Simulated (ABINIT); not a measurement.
# FeO (Wuestite) (R-3m) in ABINIT: reference runs

Aim: a first look at FeO (Wuestite) with PBE, on the cell as given.

All numbers are computed with ABINIT 10.8.3 (patched build); they aren't measurements. Logs are shortened: lines on timing, memory, paths and dates and some standing lists are left out, and cuts for length are marked. The log counts tension as positive stress, the text compression.

### Step 1. Starting point

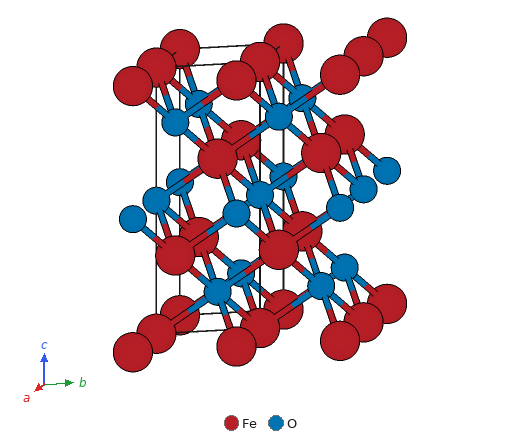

The structure, seen slightly off an axis (iron red, oxygen blue).

### Step 2. Single point, PBE, collinear spin, ferromagnetic start

File run.abi:

```
# Pseudopotentials
pp_dirpath "./"
pseudos "Fe.GGA_PBE-JTH.xml, O.GGA_PBE-JTH.xml"

# Structure
acell 3*1.0
rprim
     2.8701555377     1.6570850723     4.7613110177
    -2.8701555377     1.6570850723     4.7613110177
     0.0000000000    -3.3141701446     4.7613110177
ntypat 2
znucl 26 8
natom 2
typat 1 2
xred
     0.0000000000     0.0000000000     0.0000000000
     0.5000000000     0.5000000000     0.5000000000

# Plane-wave basis
ecut 26.0
pawecutdg 48.0

# k points
kptopt 1
ngkpt 11 11 11
nshiftk 1
shiftk 0.0 0.0 0.0

# Exchange and correlation
ixc 11

# Bands and occupations
nband 16
occopt 3
tsmear 0.05 eV

# Spin
nsppol 2
spinat
     0.0000000000     0.0000000000     3.0000000000
     0.0000000000     0.0000000000     0.0000000000

# SCF cycle
nstep 100
tolvrs 1.0e-9

# Output
iomode 3
prtwf 0
prteig 0
prtebands 0
enunit 2
prtden 1
prtvha 1
prtvclmb 1
prtpot 1
```

Potentials or basis: JTH PAW PBE v2.0.

The run is started by

```bash
$ abinit run.abi > log 2>&1
```

run.abo:

```text
.Version 10.8.3 of ABINIT
 Symmetries : space group R-3 m (#166); Bravais hR (rhombohedral)
================================================================================
 Values of the parameters that define the memory need of the present run
     intxc =       0    ionmov =       0      iscf =      17    lmnmax =      18
     lnmax =       6     mgfft =      30  mpssoang =       3    mqgrid =    3001
     natom =       2  nloc_mem =       2    nspden =       2   nspinor =       1
    nsppol =       2      nsym =      12    n1xccc =       1    ntypat =       2
    occopt =       3   xclevel =       2
       mpw =         887          nfft =       27000          nkpt =         146
 PAW method is used; the additional fine FFT grid is defined by:
   mgfftf=        40    nfftf =     64000
================================================================================
================================================================================

--------------------------------------------------------------------------------
------------- Echo of variables that govern the present computation ------------
--------------------------------------------------------------------------------
 -outvars: echo values of preprocessed input variables --------
            acell      1.0000000000E+00  1.0000000000E+00  1.0000000000E+00 Bohr
              amu      5.58470000E+01  1.59994000E+01
             ecut      2.60000000E+01 Hartree
           enunit           2
                       outvar_i_n : Printing only first  50 k-points.
              ixc          11
                       outvar_i_n : Printing only first  50 k-points.
         kptrlatt       11    0    0      0   11    0      0    0   11
          kptrlen      6.31434218E+01
            natom           2
            nband          16
            ngfft          30      30      30
          ngfftdg          40      40      40
             nkpt         146
           nspden           2
           nsppol           2
            nstep         100
             nsym          12
           ntypat           2
                       prtocc : prtvol=0, do not print more k-points.
                       1.000000  1.000000  1.000000  1.000000  1.000000  1.000000
                       1.000000  1.000000  1.000000  1.000000  1.000000  0.000000
                       0.000000  0.000000  0.000000  0.000000
                       1.000000  1.000000  1.000000  1.000000  1.000000  1.000000
                       1.000000  1.000000  1.000000  1.000000  1.000000  0.000000
                       0.000000  0.000000  0.000000  0.000000
                       1.000000  1.000000  1.000000  1.000000  1.000000  1.000000
                       1.000000  1.000000  1.000000  1.000000  1.000000  0.000000
                       0.000000  0.000000  0.000000  0.000000
                       1.000000  1.000000  1.000000  1.000000  1.000000  1.000000
                       1.000000  1.000000  1.000000  1.000000  1.000000  0.000000
                       0.000000  0.000000  0.000000  0.000000
                       1.000000  1.000000  1.000000  1.000000  1.000000  1.000000
                       1.000000  1.000000  1.000000  1.000000  1.000000  0.000000
                       0.000000  0.000000  0.000000  0.000000
                       1.000000  1.000000  1.000000  1.000000  1.000000  1.000000
                       1.000000  1.000000  1.000000  1.000000  1.000000  0.000000
[... 118 lines left out ...]
                       1.000000  1.000000  1.000000  1.000000  1.000000  1.000000
                       1.000000  1.000000  1.000000  1.000000  1.000000  0.000000
                       0.000000  0.000000  0.000000  0.000000
                       1.000000  1.000000  1.000000  1.000000  1.000000  1.000000
                       1.000000  1.000000  1.000000  1.000000  1.000000  0.000000
                       0.000000  0.000000  0.000000  0.000000
                       1.000000  1.000000  1.000000  1.000000  1.000000  1.000000
                       1.000000  1.000000  1.000000  1.000000  1.000000  0.000000
                       0.000000  0.000000  0.000000  0.000000
                       1.000000  1.000000  1.000000  1.000000  1.000000  1.000000
                       1.000000  1.000000  1.000000  1.000000  1.000000  0.000000
                       0.000000  0.000000  0.000000  0.000000
                       1.000000  1.000000  1.000000  1.000000  1.000000  1.000000
                       1.000000  1.000000  1.000000  1.000000  1.000000  0.000000
                       0.000000  0.000000  0.000000  0.000000
                       prtocc : prtvol=0, do not print more k-points.
           occopt           3
        pawecutdg      4.80000000E+01 Hartree
         pawxcdev           0
        prtebands           0
           prteig           0
           prtpot           1
         prtvclmb           1
           prtvha           1
            prtwf           0
            rprim      2.8701555377E+00  1.6570850723E+00  4.7613110177E+00
                      -2.8701555377E+00  1.6570850723E+00  4.7613110177E+00
                       0.0000000000E+00 -3.3141701446E+00  4.7613110177E+00
          spgroup         166
[... 154 lines left out ...]
    Atom    Radius    up_density   dn_density  Total(up+dn)  Diff(up-dn)
    1 Fe   2.11532     8.863142     5.271583     14.134725     3.591559
    2  O   1.41465     2.393469     2.110269      4.503738     0.283201
 ------------------------------------------------------------------------------------------------------------
  Sum:                11.256611     7.381852     18.638463     3.874759
 Total magnetization (from the atomic spheres):                3.874759
 Total magnetization (exact up - dn):                          4.000970

================================================================================

 ----iterations are completed or convergence reached----

 Mean square residual over all n,k,spin=   97.844E-10; max=  11.280E-06
 reduced coordinates (array xred) for    2 atoms
       0.000000000000      0.000000000000      0.000000000000
       0.500000000000      0.500000000000      0.500000000000
 rms dE/dt=  0.0000E+00; max dE/dt=  0.0000E+00; dE/dt below (all hartree)
    1       0.000000000000      0.000000000000      0.000000000000
    2       0.000000000000      0.000000000000      0.000000000000

 cartesian coordinates (angstrom) at end:
    1      0.00000000000000     0.00000000000000     0.00000000000000
    2      0.00000000000000     0.00000000000000     3.77936592431835

 cartesian forces (hartree/bohr) at end:
[... 6 lines left out ...]
    2     -0.00000000000000    -0.00000000000000    -0.00000000000000
 frms,max,avg= 0.0000000E+00 0.0000000E+00   0.000E+00  0.000E+00  0.000E+00 e/A
 length scales=  1.000000000000  1.000000000000  1.000000000000 bohr
              =  0.529177210544  0.529177210544  0.529177210544 angstroms
 Fermi (or HOMO) energy (hartree) =   0.30599   Average Vxc (hartree)=  -0.43774
 Magnetization (Bohr magneton)=  4.00097480E+00
 Total spin up =  1.30004874E+01   Total spin down =  8.99951260E+00
 Eigenvalues (hartree) for nkpt= 146  k points, SPIN UP:
 kpt#   1, nband= 16, wtk=  0.00075, kpt=  0.0000  0.0000  0.0000 (reduced coord)
  -2.99872   -1.75056   -1.75002   -1.75002   -0.45684    0.16161    0.16213    0.16445
   0.16445    0.16528    0.16528    0.17084    0.17084    0.30474    0.86682    0.91666
      occupation numbers for kpt#   1
   1.00000    1.00000    1.00000    1.00000    1.00000    1.00000    1.00000    1.00000
   1.00000    1.00000    1.00000    1.00000    1.00000    0.66400    0.00000    0.00000
 prteigrs : prtvol=0 or 1, do not print more k-points.

 Eigenvalues (hartree) for nkpt= 146  k points, SPIN DOWN:
 kpt#   1, nband= 16, wtk=  0.00075, kpt=  0.0000  0.0000  0.0000 (reduced coord)
  -2.84555   -1.60059   -1.60059   -1.60056   -0.43770    0.18153    0.18531    0.18531
   0.27698    0.28020    0.28020    0.31396    0.31396    0.33418    0.86501    0.95111
      occupation numbers for kpt#   1
   1.00000    1.00000    1.00000    1.00000    1.00000    1.00000    1.00000    1.00000
   1.00000    1.00000    1.00000    0.01286    0.01286    0.00000    0.00000    0.00000
 prteigrs : prtvol=0 or 1, do not print more k-points.

 Fermi (or HOMO) energy (eV) =   8.32634   Average Vxc (eV)= -11.91150
 Eigenvalues (   eV  ) for nkpt= 146  k points, SPIN UP:
 kpt#   1, nband= 16, wtk=  0.00075, kpt=  0.0000  0.0000  0.0000 (reduced coord)
 -81.59933  -47.63509  -47.62057  -47.62057  -12.43137    4.39775    4.41167    4.47487
   4.47487    4.49754    4.49754    4.64882    4.64882    8.29228   23.58728   24.94367
 prteigrs : prtvol=0 or 1, do not print more k-points.

 Eigenvalues (   eV  ) for nkpt= 146  k points, SPIN DOWN:
 kpt#   1, nband= 16, wtk=  0.00075, kpt=  0.0000  0.0000  0.0000 (reduced coord)
 -77.43136  -43.55422  -43.55422  -43.55358  -11.91051    4.93970    5.04244    5.04244
   7.53706    7.62473    7.62473    8.54338    8.54338    9.09361   23.53813   25.88104
 prteigrs : prtvol=0 or 1, do not print more k-points.

--- !EnergyTerms
iteration_state     : {dtset: 1, }
comment             : Components of total free energy in Hartree
kinetic             :  1.96349587944567E+01
hartree             :  3.03759795376813E+01
xc                  : -6.28520324750614E+00
Ewald energy        : -9.48452022217218E+01
psp_core            :  5.77591823734317E+00
local_psp           : -8.51677740225889E+01
PAW spherical_terms : -1.00636222867434E+01
internal            : -1.40574945209079E+02
'-kT*entropy'       : -4.27123346212263E-04
total_energy        : -1.40575372332425E+02
total_energy_eV     : -3.82525075321022E+03
...

--- !EnergyTermsDC
iteration_state     : {dtset: 1, }
comment             : '"Double-counting" decomposition of free energy'
band_energy         : -1.48948065659021E+01
Ewald energy        : -9.48452022217218E+01
psp_core            :  5.77591823734317E+00
xc_dc               : -2.84875984155742E+01
PAW spherical_terms : -8.12325969549668E+00
internal            : -1.40574948661352E+02
'-kT*entropy'       : -4.27123346212263E-04
total_energy_dc     : -1.40575375784698E+02
total_energy_dc_eV  : -3.82525084715134E+03
...

--- !EnergyTermsWithPAWCore
iteration_state     : {dtset: 1, }
comment             : 'Components of total free energy, including PAW core contributions'
Total energy        : -1.34803053411446E+03
Total energy DC     : -1.34803053756673E+03
Total energy (eV)   : -3.66817795351645E+04
Total energy DC (eV): -3.66817796291057E+04
...

 Cartesian components of stress tensor (hartree/bohr^3)
  sigma(1 1)=  5.08845771E-05  sigma(3 2)=  0.00000000E+00
  sigma(2 2)=  5.08845775E-05  sigma(3 1)=  0.00000000E+00
  sigma(3 3)=  8.31471223E-05  sigma(2 1)=  0.00000000E+00

-Cartesian components of stress tensor (GPa)         [Pressure= -1.8135E+00 GPa]
- sigma(1 1)=  1.49707594E+00  sigma(3 2)=  0.00000000E+00
- sigma(2 2)=  1.49707596E+00  sigma(3 1)=  0.00000000E+00
- sigma(3 3)=  2.44627279E+00  sigma(2 1)=  0.00000000E+00

== END DATASET(S) ==============================================================
================================================================================

 -outvars: echo values of variables after computation  --------
            acell      1.0000000000E+00  1.0000000000E+00  1.0000000000E+00 Bohr
           etotal     -1.4057537578E+02
            fcart     -0.0000000000E+00 -0.0000000000E+00 -0.0000000000E+00
                      -0.0000000000E+00 -0.0000000000E+00 -0.0000000000E+00
            rprim      2.8701555377E+00  1.6570850723E+00  4.7613110177E+00
                      -2.8701555377E+00  1.6570850723E+00  4.7613110177E+00
                       0.0000000000E+00 -3.3141701446E+00  4.7613110177E+00
           strten      5.0884577087E-05  5.0884577456E-05  8.3147122281E-05
                       0.0000000000E+00  0.0000000000E+00  0.0000000000E+00
           xangst      0.0000000000E+00  0.0000000000E+00  0.0000000000E+00
                       0.0000000000E+00  0.0000000000E+00  3.7793659243E+00
             xred      0.0000000000E+00  0.0000000000E+00  0.0000000000E+00
                       5.0000000000E-01  5.0000000000E-01  5.0000000000E-01
 Calculation completed.
```

Run time: 3.6 min. Hardware: 1 thread of Arm Neoverse V2, shared host; peak memory 0.23 GiB.

Results:

```yaml
Free_energy: -3825.2508 eV
Pressure: -1.8 GPa
Band_gap_on_the_k_mesh: none (metal or under the smearing width)
Net_moment: 4.00 μB per cell
Site_moments: Fe +3.59; O +0.28 μB
Valence_electrons_inside_the_program's_atomic_spheres: Fe 14.13; O 4.50
```

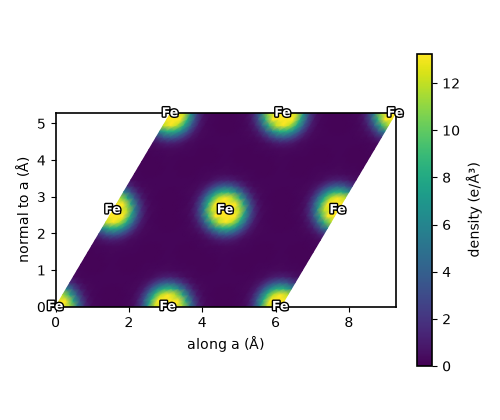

Electron density as the program wrote it (valence pseudo-density with compensation charges) in the ac plane at y = 0.000 (fractional), which holds Fe.

Caveat: a cell with one magnetic atom can't hold antiferromagnetic order, which such compounds often take; semilocal functionals often make such compounds metallic where correlation or magnetic order opens a gap, which also shifts bond lengths.
